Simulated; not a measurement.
# Geometry relaxation of Zr$_{3}$O (part 3 of 3)

The same run, continued: Zr$_{3}$O (slab, 24 atoms in the cell); DFT PBE, scalar-relativistic, plane waves, PAW, no spin polarisation; cutoff 420 eV, 6×6×1 k-mesh, Gaussian smearing of 0.1 eV. The structure derives from an entry of the Crystallography Open Database. It belongs to a series of runs on one base structure; here: (0 0 1) slab, atoms relaxed.

Geometry of the input (Å; fractional positions):
```
5.6503  0.0000  0.0000
-2.8252  4.8933  0.0000
0.0000  0.0000  29.3422
O  0.3333  0.6667  0.2556
Zr 0.6606  0.0000  0.3000
Zr -0.0000  0.6606  0.3000
Zr 0.3394  0.3394  0.3000
O  0.6667  0.3333  0.3445
Zr -0.0000  0.3394  0.3889
Zr 0.6606  0.6606  0.3889
Zr 0.3394  0.0000  0.3889
O  0.3333  0.6667  0.4333
Zr 0.6606  0.0000  0.4778
Zr -0.0000  0.6606  0.4778
Zr 0.3394  0.3394  0.4778
O  0.6667  0.3333  0.5222
Zr -0.0000  0.3394  0.5667
Zr 0.6606  0.6606  0.5667
Zr 0.3394  0.0000  0.5667
O  0.3333  0.6667  0.6111
Zr 0.6606  0.0000  0.6555
Zr -0.0000  0.6606  0.6555
Zr 0.3394  0.3394  0.6555
O  0.6667  0.3333  0.7000
Zr -0.0000  0.3394  0.7444
Zr 0.6606  0.6606  0.7444
Zr 0.3394  0.0000  0.7444
```

**Output, continued**
```
  k-point 2: bands = ["-43.0907", "-43.0350", "-43.0322", "-43.0219", "-42.9832", "-42.9721", "-42.8299", "-42.7787", "-42.7637", "-42.7456", "-42.7333", "-42.7286", "-42.7250", "-42.7022", "-42.6931", "-42.6853", "-42.6636", "-42.6545", "-21.8857", "-21.7831", "-21.6939", "-21.6081", "-21.5094", "-21.4084", "-21.3298", "-21.3174", "-21.2826", "-21.2717", "-21.2547", "-21.2396", "-21.2031", "-21.1362", "-21.1307", "-21.1127", "-21.0890", "-21.0717", "-21.0541", "-21.0378", "-21.0229", "-20.9879", "-20.9540", "-20.9454", "-20.9291", "-20.9067", "-20.8962", "-20.8765", "-20.8551", "-20.8385", "-20.8185", "-20.8040", "-20.7835", "-20.7581", "-20.7408", "-20.7374", "-20.7289", "-20.6977", "-20.6895", "-20.6766", "-20.6537", "-20.6366", "-20.6307", "-20.6170", "-20.5987", "-20.5695", "-20.5632", "-20.5485", "-20.5270", "-20.5226", "-20.5094", "-20.4809", "-20.4786", "-20.4505", "-14.3057", "-14.2414", "-14.1085", "-13.9483", "-13.8433", "-12.7457", "-1.2172", "-1.1999", "-1.0996", "-1.0616", "-0.9479", "-0.9283", "-0.7719", "-0.7542", "-0.7127", "-0.5134", "-0.4188", "-0.3671", "-0.2255", "-0.2090", "-0.1567", "0.6518", "0.7388", "0.9537", "2.5146", "2.8481", "3.3750", "3.8574", "3.8838", "3.9525", "4.0141", "4.0598", "4.1378", "4.3326", "4.4862", "4.5262", "4.5760", "4.6944", "4.7322", "4.8823", "4.9331", "5.0371", "5.0873", "5.1539", "5.1845", "5.2140", "5.2739", "5.4189", "5.5029", "5.5745", "5.6617", "5.7368", "5.8807", "5.9114", "5.9921", "6.1051", "6.3555", "6.4107", "6.4445", "6.6273", "6.7236", "6.8871", "6.9305", "7.0043", "7.0471", "7.1441", "7.1595", "7.2399", "7.2912", "7.4132", "7.4757", "7.5990", "7.6909", "7.8985", "8.0030", "8.0723", "8.1336", "8.2630", "8.3647", "8.3672"]
  k-point 7: bands = ["-43.0641", "-43.0495", "-43.0343", "-43.0012", "-42.9955", "-42.9910", "-42.7880", "-42.7869", "-42.7703", "-42.7503", "-42.7470", "-42.7359", "-42.7074", "-42.7046", "-42.6933", "-42.6799", "-42.6758", "-42.6649", "-21.7721", "-21.7337", "-21.7096", "-21.5829", "-21.5459", "-21.4913", "-21.3006", "-21.2943", "-21.2811", "-21.2534", "-21.2344", "-21.2337", "-21.2185", "-21.2047", "-21.1967", "-21.1381", "-21.0742", "-21.0697", "-21.0672", "-21.0469", "-20.9993", "-20.9982", "-20.9637", "-20.9415", "-20.9311", "-20.9105", "-20.9051", "-20.8979", "-20.8785", "-20.8562", "-20.8417", "-20.8092", "-20.8017", "-20.7794", "-20.7357", "-20.6997", "-20.6972", "-20.6875", "-20.6733", "-20.6718", "-20.6591", "-20.6302", "-20.6104", "-20.5950", "-20.5814", "-20.5769", "-20.5717", "-20.5622", "-20.5085", "-20.5064", "-20.5041", "-20.4755", "-20.4748", "-20.4726", "-14.1610", "-14.0943", "-14.0649", "-14.0604", "-14.0351", "-12.7705", "-1.2690", "-1.1071", "-1.0816", "-1.0315", "-0.9637", "-0.9095", "-0.8083", "-0.7292", "-0.7136", "-0.4708", "-0.4412", "-0.4366", "-0.2613", "-0.2525", "-0.1504", "0.6604", "0.6744", "0.9250", "3.4019", "3.4287", "3.4545", "3.6413", "3.6666", "3.7897", "3.9357", "4.0166", "4.2087", "4.2803", "4.2964", "4.4084", "4.4614", "4.4804", "4.5529", "4.5665", "4.6177", "4.8112", "4.8472", "4.9273", "5.0859", "5.1059", "5.1137", "5.3352", "5.3532", "5.4692", "5.5271", "5.6258", "5.8322", "5.9863", "6.0435", "6.1656", "6.4056", "6.4060", "6.4158", "6.8011", "6.8147", "6.8387", "6.9548", "7.0130", "7.0437", "7.4324", "7.4974", "7.6484", "7.7563", "7.8535", "7.9047", "7.9826", "8.0335", "8.1307", "8.1917", "8.3164", "8.3654", "8.4781", "8.5733", "8.6464"]
--- Relaxed structure (5 steps of the walk, 5 accepted, 0 SCFs on fresh bases) ---
  F+E_penalty+E_count = -78726.43133116 eV   max|allowed force component| = 1.680e-2 eV/Å
  atoms:
    - { symbol: O, position: [0.33333333333333337, 0.6666666666666669, 0.2674174087540934] }
    - { symbol: Zr, position: [0.6525993915937128, -0.0053130891595006575, 0.3010882031539413] }
    - { symbol: Zr, position: [0.0053130891595006835, 0.6579124807532135, 0.3010882031539413] }
    - { symbol: Zr, position: [0.3420875192467867, 0.3474006084062874, 0.3010882031539413] }
    - { symbol: O, position: [0.6666666666666669, 0.3333333333333334, 0.3454591926863317] }
    - { symbol: Zr, position: [0.0032292691264989293, 0.3427205971009356, 0.3877374413254403] }
    - { symbol: Zr, position: [0.6572794028990645, 0.6605086720255635, 0.3877374413254403] }
    - { symbol: Zr, position: [0.3394913279744367, -0.003229269126498919, 0.3877374413254403] }
    - { symbol: O, position: [0.33333333333333337, 0.6666666666666669, 0.432660877622646] }
    - { symbol: Zr, position: [0.6601261930211578, 0.00035431062793430686, 0.4773498122105231] }
    - { symbol: Zr, position: [-0.00035431062793422896, 0.6597718823932237, 0.4773498122105231] }
    - { symbol: Zr, position: [0.34022811760677657, 0.3398738069788423, 0.4773498122105231] }
    - { symbol: O, position: [0.6666666666666669, 0.3333333333333334, 0.5219121213933257] }
    - { symbol: Zr, position: [-0.00024510847219652576, 0.3394662126095732, 0.5662776403959714] }
    - { symbol: Zr, position: [0.6605337873904269, 0.6602886789182304, 0.5662776403959714] }
    - { symbol: Zr, position: [0.3397113210817697, 0.0002451084721965292, 0.5662776403959714] }
    - { symbol: O, position: [0.33333333333333337, 0.6666666666666669, 0.6109581363743557] }
    - { symbol: Zr, position: [0.6569402572679596, -0.0028256627628598895, 0.6561234316884618] }
    - { symbol: Zr, position: [0.0028256627628599484, 0.6597659200308195, 0.6561234316884618] }
    - { symbol: Zr, position: [0.34023407996918076, 0.3430597427320406, 0.6561234316884618] }
    - { symbol: O, position: [0.6666666666666669, 0.3333333333333334, 0.6982314983477934] }
    - { symbol: Zr, position: [-0.004063019174912613, 0.3298533435411582, 0.7414148521661472] }
    - { symbol: Zr, position: [0.670146656458842, 0.6660836372839294, 0.7414148521661472] }
    - { symbol: Zr, position: [0.3339163627160708, 0.004063019174912606, 0.7414148521661472] }
```

**Trajectory as extended XYZ (Å, eV, eV/Å), 4 of the 5 frames kept, from step=1 to step=5**
```
24
Lattice="5.6503 0.0000 0.0000 -2.8252 4.8933 0.0000 0.0000 0.0000 29.3422" Properties=species:S:1:pos:R:3:forces:R:3 step=1 energy=-78725.69225
O     0.0000    3.2622    7.5000    0.0000   0.0000   3.0529
Zr    3.7328    0.0000    8.8038   -0.7480  -1.1043  -0.8006
Zr   -1.8664    3.2327    8.8038    1.3304  -0.0956  -0.8006
Zr    0.9588    1.6606    8.8038   -0.5824   1.1999  -0.8006
O     2.8252    1.6311   10.1077    0.0000   0.0000   0.3107
Zr   -0.9588    1.6606   11.4115    0.0405   0.1915  -0.3473
Zr    1.8664    3.2327   11.4115   -0.1861  -0.0606  -0.3473
Zr    1.9175    0.0000   11.4115    0.1456  -0.1309  -0.3473
O     0.0000    3.2622   12.7154    0.0000   0.0000  -0.0908
Zr    3.7328    0.0000   14.0192   -0.0327   0.0357   0.0265
Zr   -1.8664    3.2327   14.0192   -0.0146  -0.0461   0.0265
Zr    0.9588    1.6606   14.0192    0.0472   0.0104   0.0265
O     2.8252    1.6311   15.3230    0.0000   0.0000   0.0139
Zr   -0.9588    1.6606   16.6269   -0.0369  -0.0005  -0.0239
Zr    1.8664    3.2327   16.6269    0.0189  -0.0318  -0.0239
Zr    1.9175    0.0000   16.6269    0.0181   0.0322  -0.0239
O     0.0000    3.2622   17.9307    0.0000   0.0000   0.0565
Zr    3.7328    0.0000   19.2345   -0.1221  -0.0233   0.4430
Zr   -1.8664    3.2327   19.2345    0.0812  -0.0941   0.4430
Zr    0.9588    1.6606   19.2345    0.0408   0.1174   0.4430
O     2.8252    1.6311   20.5384    0.0000   0.0000  -0.1920
Zr   -0.9588    1.6606   21.8422   -0.1466  -0.1760  -0.3478
Zr    1.8664    3.2327   21.8422    0.2257  -0.0390  -0.3478
Zr    1.9175    0.0000   21.8422   -0.0791   0.2149  -0.3478
24
Lattice="5.6503 0.0000 0.0000 -2.8252 4.8933 0.0000 0.0000 0.0000 29.3422" Properties=species:S:1:pos:R:3:forces:R:3 step=2 energy=-78726.34242
O     0.0000    3.2622    7.6947    0.0000   0.0000   0.8102
Zr    3.6739   -0.0494    8.7910    0.2041   0.3501  -0.1073
Zr   -1.7942    3.2064    8.7910   -0.4052   0.0017  -0.1073
Zr    0.9454    1.7363    8.7910    0.2012  -0.3518  -0.1073
O     2.8252    1.6311   10.0997    0.0000   0.0000   0.0777
Zr   -0.9449    1.6873   11.3610   -0.1187  -0.1708  -0.0630
Zr    1.8364    3.2314   11.3610    0.2073  -0.0174  -0.0630
Zr    1.9337   -0.0253   11.3610   -0.0886   0.1882  -0.0630
O     0.0000    3.2622   12.7028    0.0000   0.0000  -0.0651
Zr    3.7267    0.0015   14.0178    0.0396  -0.0038  -0.0800
Zr   -1.8646    3.2266   14.0178   -0.0165   0.0362  -0.0800
Zr    0.9631    1.6652   14.0178   -0.0231  -0.0324  -0.0800
O     2.8252    1.6311   15.3249    0.0000   0.0000   0.0088
Zr   -0.9614    1.6638   16.6295    0.0100  -0.0299   0.0411
Zr    1.8649    3.2288   16.6295    0.0209   0.0236   0.0411
Zr    1.9216    0.0007   16.6295   -0.0309   0.0063   0.0411
O     0.0000    3.2622   17.9448    0.0000   0.0000   0.0709
Zr    3.7227   -0.0218   19.2864   -0.0074   0.1056  -0.0520
Zr   -1.8425    3.2349   19.2864   -0.0878  -0.0592  -0.0520
Zr    0.9449    1.6802   19.2864    0.0952  -0.0464  -0.0520
O     2.8252    1.6311   20.5218    0.0000   0.0000  -0.0767
Zr   -0.9650    1.6305   21.7946    0.0804  -0.0861  -0.0143
Zr    1.8956    3.2423   21.7946    0.0343   0.1127  -0.0143
Zr    1.8946    0.0205   21.7946   -0.1148  -0.0266  -0.0143
24
Lattice="5.6503 0.0000 0.0000 -2.8252 4.8933 0.0000 0.0000 0.0000 29.3422" Properties=species:S:1:pos:R:3:forces:R:3 step=4 energy=-78726.43104
O     0.0000    3.2622    7.8493    0.0000   0.0000  -0.0392
Zr    3.7035   -0.0260    8.8329    0.0005   0.0033   0.0089
Zr   -1.8292    3.2203    8.8329   -0.0031  -0.0013   0.0089
Zr    0.9509    1.6990    8.8329    0.0027  -0.0021   0.0089
O     2.8252    1.6311   10.1316    0.0000   0.0000   0.0094
Zr   -0.9514    1.6785   11.3746    0.0130  -0.0110   0.0052
Zr    1.8472    3.2301   11.3746    0.0030   0.0167   0.0052
Zr    1.9293   -0.0154   11.3746   -0.0160  -0.0057   0.0052
O     0.0000    3.2622   12.6914    0.0000   0.0000   0.0128
Zr    3.7310    0.0017   14.0051   -0.0212   0.0016   0.0045
Zr   -1.8669    3.2303   14.0051    0.0092  -0.0192   0.0045
Zr    0.9611    1.6614   14.0051    0.0120   0.0176   0.0045
O     2.8252    1.6311   15.3122    0.0000   0.0000   0.0085
Zr   -0.9603    1.6606   16.6171   -0.0057   0.0093  -0.0052
Zr    1.8672    3.2313   16.6171   -0.0052  -0.0096  -0.0052
Zr    1.9183    0.0014   16.6171    0.0109   0.0003  -0.0052
O     0.0000    3.2622   17.9320    0.0000   0.0000  -0.0185
Zr    3.7194   -0.0136   19.2546    0.0049  -0.0046  -0.0057
Zr   -1.8480    3.2279   19.2546    0.0015   0.0066  -0.0057
Zr    0.9537    1.6790   19.2546   -0.0065  -0.0019  -0.0057
O     2.8252    1.6311   20.4904    0.0000   0.0000   0.0028
Zr   -0.9542    1.6138   21.7566   -0.0047   0.0025   0.0006
Zr    1.9046    3.2601   21.7566    0.0002  -0.0053   0.0006
Zr    1.8747    0.0194   21.7566    0.0045   0.0028   0.0006
24
Lattice="5.6503 0.0000 0.0000 -2.8252 4.8933 0.0000 0.0000 0.0000 29.3422" Properties=species:S:1:pos:R:3:forces:R:3 step=5 energy=-78726.43133
O     0.0000    3.2622    7.8466    0.0000   0.0000   0.0023
Zr    3.7024   -0.0260    8.8346   -0.0018   0.0006   0.0024
Zr   -1.8287    3.2194    8.8346    0.0004  -0.0018   0.0024
Zr    0.9514    1.6999    8.8346    0.0014   0.0013   0.0024
O     2.8252    1.6311   10.1365    0.0000   0.0000  -0.0110
Zr   -0.9500    1.6770   11.3771    0.0001   0.0044   0.0028
Zr    1.8478    3.2321   11.3771   -0.0039  -0.0022   0.0028
Zr    1.9274   -0.0158   11.3771    0.0038  -0.0023   0.0028
O     0.0000    3.2622   12.6952    0.0000   0.0000  -0.0119
Zr    3.7289    0.0017   14.0065    0.0035   0.0030   0.0031
Zr   -1.8660    3.2285   14.0065   -0.0043   0.0015   0.0031
Zr    0.9622    1.6631   14.0065    0.0009  -0.0045   0.0031
O     2.8252    1.6311   15.3141    0.0000   0.0000  -0.0057
Zr   -0.9604    1.6611   16.6158   -0.0019  -0.0028  -0.0018
Zr    1.8668    3.2310   16.6158    0.0033  -0.0002  -0.0018
Zr    1.9188    0.0012   16.6158   -0.0015   0.0030  -0.0018
O     0.0000    3.2622   17.9269    0.0000   0.0000   0.0168
Zr    3.7199   -0.0138   19.2521   -0.0008  -0.0026  -0.0029
Zr   -1.8480    3.2284   19.2521    0.0026   0.0006  -0.0029
Zr    0.9532    1.6787   19.2521   -0.0019   0.0020  -0.0029
O     2.8252    1.6311   20.4877    0.0000   0.0000   0.0014
Zr   -0.9548    1.6141   21.7548   -0.0003   0.0014  -0.0010
Zr    1.9047    3.2594   21.7548   -0.0010  -0.0009  -0.0010
Zr    1.8753    0.0199   21.7548    0.0013  -0.0004  -0.0010
```

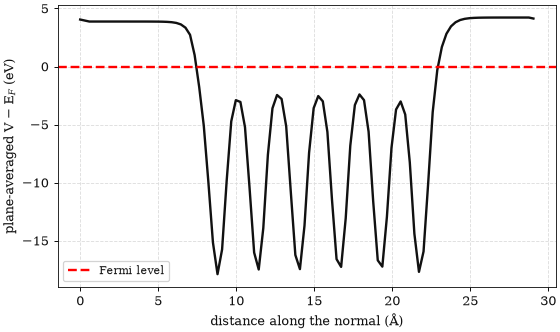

Figure 1. Plane average of the electrostatic potential energy of an electron across the cell, from the Fermi level. The vacuum level lies 4.22 eV above the Fermi level on the upper side and 3.88 eV on the lower.

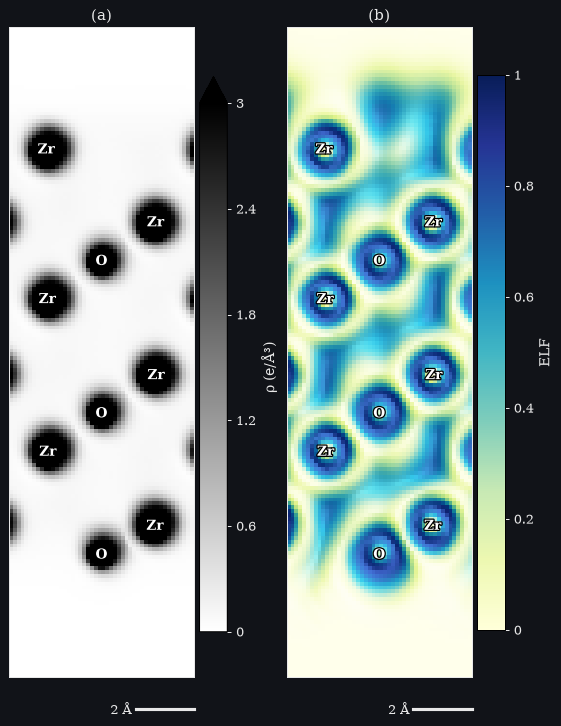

Figure 2. (a) valence pseudo-density; (b) electron localisation function on the (11̄0) plane of the calculation cell, a cut from vacuum to vacuum. Atoms in the plane: O and Zr. Zr–O (2.08 Å): the density is about 0.72 e/Å³ at the midpoint; the ELF peaks at about 0.80 in the valence shell of O, 0.6 Å from its nucleus, and drops to about 0.25 between the two atoms (a polar contact without a shared pair, in a metal). Zr–O (2.27 Å): ρ at the midpoint is about 0.42 e/Å³; the ELF peaks at about 0.80 in the valence shell of O, 0.6 Å from its nucleus, and drops to about 0.10 between the two atoms (no shared pair; the contact is polar). The density dies away to nearly zero in the vacuum. The strong features right at Zr lie inside the PAW spheres (semicore, d or f shells) and say nothing about bonding. In a PAW calculation such maps are meaningful between the atoms, not at the nuclei.

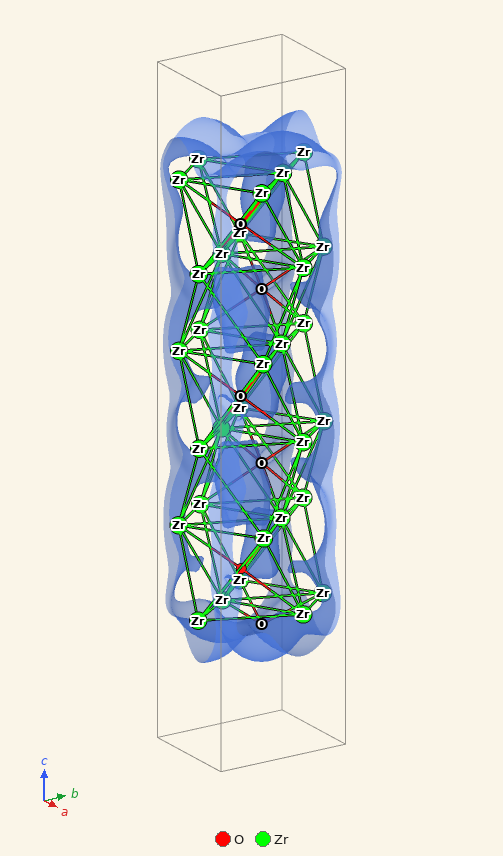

Figure 3. Isosurface of the valence electron density at 0.15 e/Å³ (blue), seen slightly off an axis. Sticks mark near contacts. At this value the density is joined into sheets; it holds about 95 % of the electrons treated as valence (semicore included). On the grid the lowest density along these lines, outside the cores, is 0.7 e/Å³ (Zr–O, 2.08 Å), 0.2 e/Å³ (Zr–Zr, 3.10 Å), 0.44 e/Å³ (Zr–O, 2.24 Å) and 0.17 e/Å³ (Zr–Zr, 3.14 Å).

**Summary**

- outcome: converged
- electrons treated: 252
- free energy: −78726.4313 eV
- work function, top face: 4.22 eV
- work function, bottom face: 3.88 eV
- Fermi energy: 6.035 eV
- gap on the k-point mesh: none (metallic)
- final volume: 811.28 Å³
- work function (upper face): 4.22 eV
- largest force (length of the vector) at the end: 0.017 eV/Å
- wall time: 2.7 min (CPU time 5.4 min)
- peak memory: 2 GiB

Warnings of the run: the exchange-correlation potential is rough where the density is thin.

Hardware used: 2 threads of Intel Xeon 6975P-C (Granite Rapids). The host was shared, and the program was a development build.
